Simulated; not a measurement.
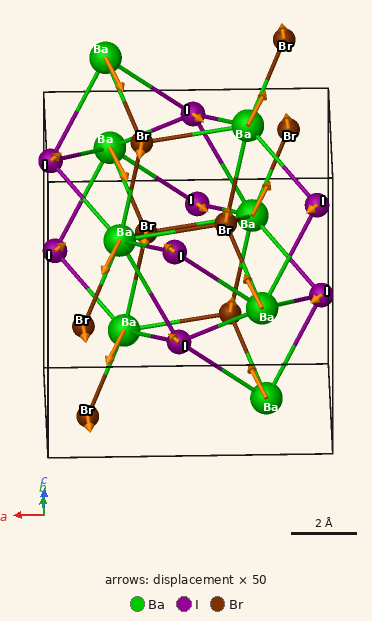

A relaxation of a crystal of BaIBr (built on the database structure type). The starting structure is drawn; orange arrows show the displacements (the part carried along by the change of the cell is left out), 50 times their true length.

Style: ball-and-stick. Shown: the cell of the calculation, repeated 1 × 2 × 1 with one cell outlined, from a free direction.

All numbers below come from DFT, LDA, plane waves, PAW. Settings: plane-wave cutoff 420 eV; k-point mesh 4 × 4 × 2; occupations fermi dirac; smearing width 0.02 eV; no spin polarisation; cell and atoms relaxed; force threshold 0.005 eV/Å.

Atoms of which element are displaced furthest, and by how much?

Answer. Barium: up to 0.028 Å, against 0.013 Å for bromine.

What happened in the run?

Answer. Over 4 accepted moves (5 points after the start) the energy falls by 44.6 meV per atom. Largest force component: 0.044 eV/Å at the start, 0.00052 eV/Å at the end. Pressure: −3.02 GPa at the start and 0.00 GPa at the end. At 1 point the geometry stayed and the basis and grid were re-selected for the new cell (energy shift of 0.5 meV per atom at most each time). The largest moves relative to the cell, 0.028 Å, are those of Ba atoms. Largest moves by element: Ba 0.028 Å, Br 0.013 Å, I 0.009 Å. Cell: a 8.828 → 8.465 Å (−4.1 %), b 5.132 → 4.933 Å (−3.9 %), c 10.183 → 9.828 Å (−3.5 %). Volume −11.1 %. Among the contacts that change: Ba–I 3.769 → 3.609 Å, Ba–I 3.712 → 3.559 Å, Ba–Br 3.347 → 3.211 Å, Ba–I 3.666 → 3.546 Å. The space group stays Pnma (No. 62).

Time and hardware: the LDA relaxation behind this (12 atoms in its input) took 64 s on 4 threads of Intel Xeon Platinum 8259CL (Skylake/Cascade Lake), with a peak memory of 1.5 GiB. The command was `dft run input.yaml --threads 4 --pin off --max-ram 7372MiB --backend cpu --events-out ev --progress --plain --runs-dir out`. The host was shared with other jobs. The program was a development build.
